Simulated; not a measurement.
# AlV2C (P6_3/mmc): a series of runs, part 2 of 2

### Step 3. Band structure, LDA, collinear spin, ferromagnetic start

input.yaml reads:

```yaml
crystal:
  lattice:
    - [2.8875990726, 0.0, 0.0]
    - [-1.4437995363, 2.5007341528, 0.0]
    - [0.0, 0.0, 13.10482311]
  atoms:
    - { symbol: V, position: [0.3333333333, 0.6666666667, 0.91361578], spin: 2.0 }
    - { symbol: V, position: [0.6666666667, 0.3333333333, 0.08638422], spin: 2.0 }
    - { symbol: V, position: [0.6666666667, 0.3333333333, 0.41361578], spin: 2.0 }
    - { symbol: V, position: [0.3333333333, 0.6666666667, 0.58638422], spin: 2.0 }
    - { symbol: Al, position: [0.6666666667, 0.3333333333, 0.75] }
    - { symbol: Al, position: [0.3333333333, 0.6666666667, 0.25] }
    - { symbol: C, position: [0.0, 0.0, 0.5] }
    - { symbol: C, position: [0.0, 0.0, 0.0] }
hamiltonian:
  xc: lda
  pseudopotentials: { kind: paw }
magnetization:
  spin_polarized: true
kpoints:
  mp_grid: { grid: [11, 11, 2] }
  band_path:
    path:
      - [[0.0, 0.0, 0.0], [0.5, 0.0, 0.0], [0.3333333333, 0.3333333333, 0.0], [0.0, 0.0, 0.0], [0.0, 0.0, 0.5], [0.5, 0.0, 0.5], [0.3333333333, 0.3333333333, 0.5], [0.0, 0.0, 0.5]]
      - [[0.5, 0.0, 0.5], [0.5, 0.0, 0.0]]
      - [[0.3333333333, 0.3333333333, 0.0], [0.3333333333, 0.3333333333, 0.5]]
    npoints: 10
scf:
  occupations: { method: fermi_dirac, width: 0.05 }
  n_extra_bands: 20
output:
  forces: true
  stress: true
  eigenvalues: true
  fatbands: true
```

Potentials or basis: built-in PAW.

Run with:

```console
dft run input.yaml --threads 4 --pin off --max-ram 11264MiB --backend cpu --events-out ev --progress --plain --runs-dir out
```

Log:

```text
Warning: RAYON_NUM_THREADS=4 ignored (pool sized by the plan → 4); use --threads N
scf.n_extra_bands = 20 over 33 filled bands (N_el = 66.0): the run solves 53 bands
[... 91 lines left out ...]
  k-point 1 ↑: bands = ["-50.1056", "-50.1056", "-50.0462", "-50.0462", "-24.4832", "-24.4832", "-24.1444", "-24.1444", "-24.0850", "-24.0850", "-24.0850", "-24.0850", "-24.0470", "-24.0470", "-24.0470", "-24.0470", "1.2375", "1.2375", "4.8990", "4.8990", "7.6059", "7.6059", "10.4477", "10.4477", "10.4477", "10.4477", "11.1478", "11.1478", "12.8060", "12.8060", "13.3573", "13.3573", "13.3573", "13.3573", "14.2320", "14.2320", "14.2320", "14.2320", "14.9778", "14.9778", "14.9778", "14.9778", "16.9742", "16.9742", "19.2638", "19.2638", "19.3883", "19.3883", "19.3883", "19.3883", "24.1043", "24.1043", "26.2519"]
  k-point 2 ↑: bands = ["-50.1003", "-50.1002", "-50.0430", "-50.0429", "-24.4762", "-24.4739", "-24.1576", "-24.1555", "-24.1059", "-24.1054", "-24.0953", "-24.0953", "-24.0736", "-24.0735", "-24.0507", "-24.0507", "1.3282", "1.4183", "4.8213", "5.3875", "7.2934", "8.2623", "9.9502", "10.2188", "10.4689", "10.4718", "11.0508", "11.5434", "12.6223", "13.0111", "13.1319", "13.1659", "13.4693", "13.4888", "13.9363", "14.1508", "14.1612", "14.1942", "14.9986", "15.0184", "15.0733", "15.1130", "16.9206", "17.4514", "18.9511", "19.2063", "19.2822", "19.3539", "19.4330", "20.0920", "23.6463", "23.8440", "23.9011"]
  k-point 31 ↓: bands = ["-50.0184", "-50.0184", "-50.0122", "-50.0122", "-24.4305", "-24.4305", "-24.3978", "-24.3978", "-24.3535", "-24.3535", "-24.2697", "-24.2697", "-24.1776", "-24.1776", "-24.1622", "-24.1622", "3.2751", "3.2751", "8.3050", "8.3050", "8.8498", "8.8498", "9.7846", "9.7846", "10.6123", "10.6123", "11.1057", "11.1057", "11.8099", "11.8099", "12.1470", "12.1470", "12.9288", "12.9288", "14.6387", "14.6387", "15.0435", "15.0435", "15.7595", "15.7595", "15.7831", "15.7831", "16.0996", "16.0996", "17.5076", "17.5076", "18.1187", "18.1187", "18.4032", "18.4032", "19.4695", "19.4695", "20.8316"]
```

bands.tsv:

```text
[... 115 lines left out ...]
```

Run time: 40 s. Hardware: 4 threads of Intel Xeon at 2.50GHz (Skylake/Cascade Lake), shared host; peak memory 0.71 GiB.

What came out:

* Free energy: -12958.1121 eV
* Pressure: -8.8 GPa
* Largest force: 0.655 eV/Å
* Band gap on the k mesh: none (metal or under the smearing width)
* Net moment: 0.00 μB per cell
* Absolute moment: 0.00 μB per cell

Forces on the atoms (eV/Å):
```
V    0.000  0.000  0.655
V    0.000  0.000 -0.655
V    0.000  0.000  0.655
V    0.000  0.000 -0.655
Al   0.000  0.000  0.000
Al   0.000  0.000  0.000
C    0.000  0.000  0.000
C    0.000  0.000  0.000
```

Levels at the corners of the path, in eV from the Fermi level:
Spin up:
```csv
point,band 31,band 32,band 33,band 34,band 35,band 36,band 37,band 38
Γ,-0.27,-0.27,-0.25,-0.25,0.60,0.60,0.64,0.64
M,-1.47,-1.44,0.72,1.04,1.11,1.19,1.78,1.80
K,-1.65,-1.65,-1.24,-0.29,1.10,1.10,1.31,1.31
Γ,-0.27,-0.27,-0.25,-0.25,0.60,0.60,0.64,0.64
A,-0.26,-0.26,-0.26,-0.26,0.62,0.62,0.62,0.62
L,-1.46,-1.46,0.94,0.94,1.11,1.11,1.81,1.81
H,-1.55,-1.55,-0.74,-0.74,1.03,1.03,1.40,1.40
A,-0.26,-0.26,-0.26,-0.26,0.62,0.62,0.62,0.62
L,-1.46,-1.46,0.94,0.94,1.11,1.11,1.81,1.81
M,-1.47,-1.44,0.72,1.04,1.11,1.19,1.78,1.80
K,-1.65,-1.65,-1.24,-0.29,1.10,1.10,1.31,1.31
H,-1.55,-1.55,-0.74,-0.74,1.03,1.03,1.40,1.40
```
Spin down:
```csv
point,band 30,band 31,band 32,band 33,band 34,band 35,band 36,band 37,band 38,band 39
Γ,-0.68,-0.27,-0.27,-0.25,-0.25,0.60,0.60,0.64,0.64,1.34
M,-2.43,-1.47,-1.44,0.72,1.04,1.11,1.19,1.78,1.80,1.82
K,-1.81,-1.65,-1.65,-1.24,-0.29,1.10,1.10,1.31,1.31,1.61
Γ,-0.68,-0.27,-0.27,-0.25,-0.25,0.60,0.60,0.64,0.64,1.34
A,-0.81,-0.26,-0.26,-0.26,-0.26,0.62,0.62,0.62,0.62,1.36
L,-2.44,-1.46,-1.46,0.94,0.94,1.11,1.11,1.81,1.81,2.00
H,-1.92,-1.55,-1.55,-0.74,-0.74,1.03,1.03,1.40,1.40,2.07
A,-0.81,-0.26,-0.26,-0.26,-0.26,0.62,0.62,0.62,0.62,1.36
L,-2.44,-1.46,-1.46,0.94,0.94,1.11,1.11,1.81,1.81,2.00
M,-2.43,-1.47,-1.44,0.72,1.04,1.11,1.19,1.78,1.80,1.82
K,-1.81,-1.65,-1.65,-1.24,-0.29,1.10,1.10,1.31,1.31,1.61
H,-1.92,-1.55,-1.55,-0.74,-0.74,1.03,1.03,1.40,1.40,2.07
```

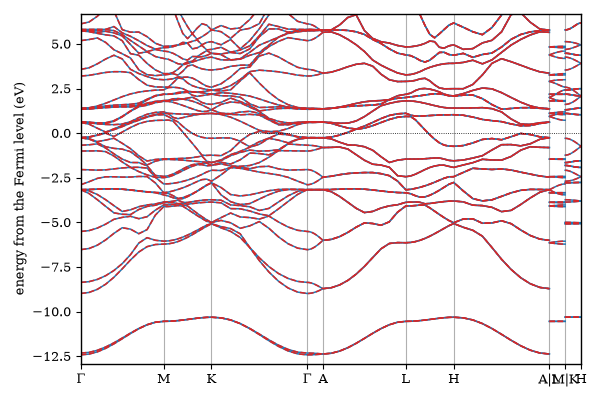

Bands along the path; spin up solid blue, spin down dashed red. Deeper bands lie below the picture.

Caveat: the starting moments weren't kept.
